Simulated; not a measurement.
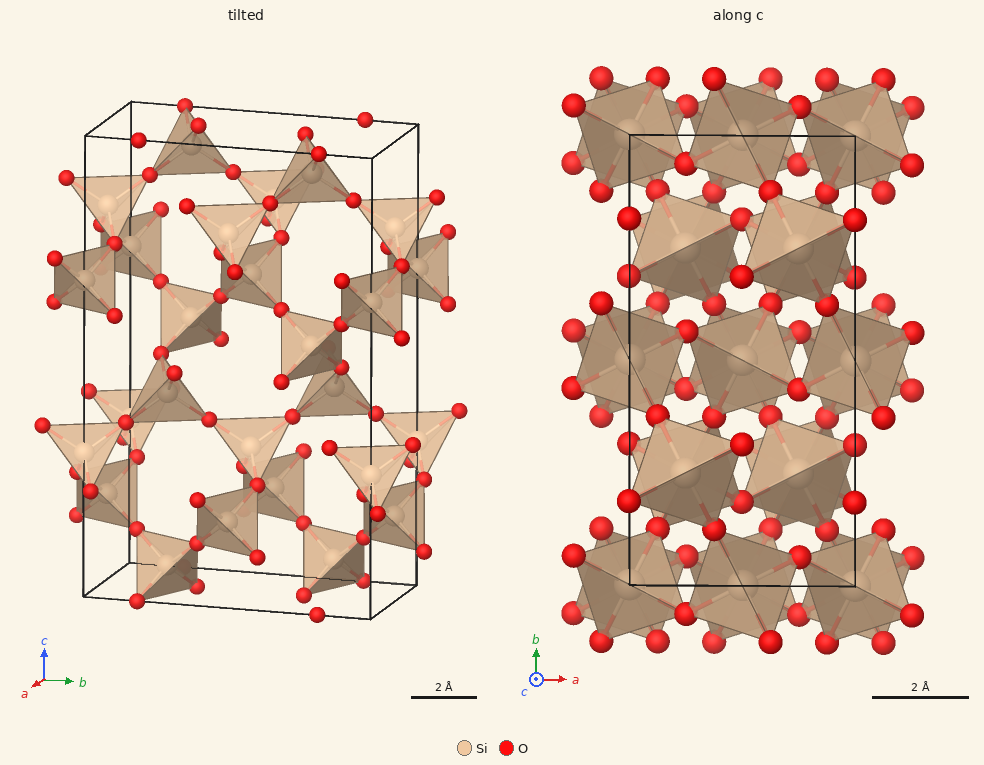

Drawn in the polyhedral manner and seen slightly off an axis and along the c axis. The drawn cell (a repeat of the simulation cell) is drawn as a box. A few atoms beyond the faces are included.

SiO2, a = 4.71 Å, b = 9.40 Å, c = 14.78 Å, α = 90.19°, β = 90.62°, γ = 90.40°.

Electronic-structure method: DFT r2SCAN, scalar-relativistic, plane waves, PAW. Parameters: a 500 eV plane-wave basis, k-points about 0.26 Å⁻¹ apart, Gaussian smearing of 0.02 eV, no spin polarisation.

**Does it come out as a metal, or with a gap?**

An insulator at this level, with a gap of 6.39 eV on the k-mesh (the true edges may lie between mesh points, so the gap can be somewhat smaller).

Its origin is a structure listed in the Materials Project. Later steps of the study changed the cell or its atoms. The atoms were relaxed in a fixed cell with DFT r2SCAN, scalar-relativistic, plane waves, PAW.

Time and hardware: the r2SCAN relaxation behind this (12 atoms in its input) took 5.3 min of wall time on 2 threads of Arm Neoverse V1, with a peak memory of 1.8 GiB. The host was shared, so the time is rough. The program was a development build.
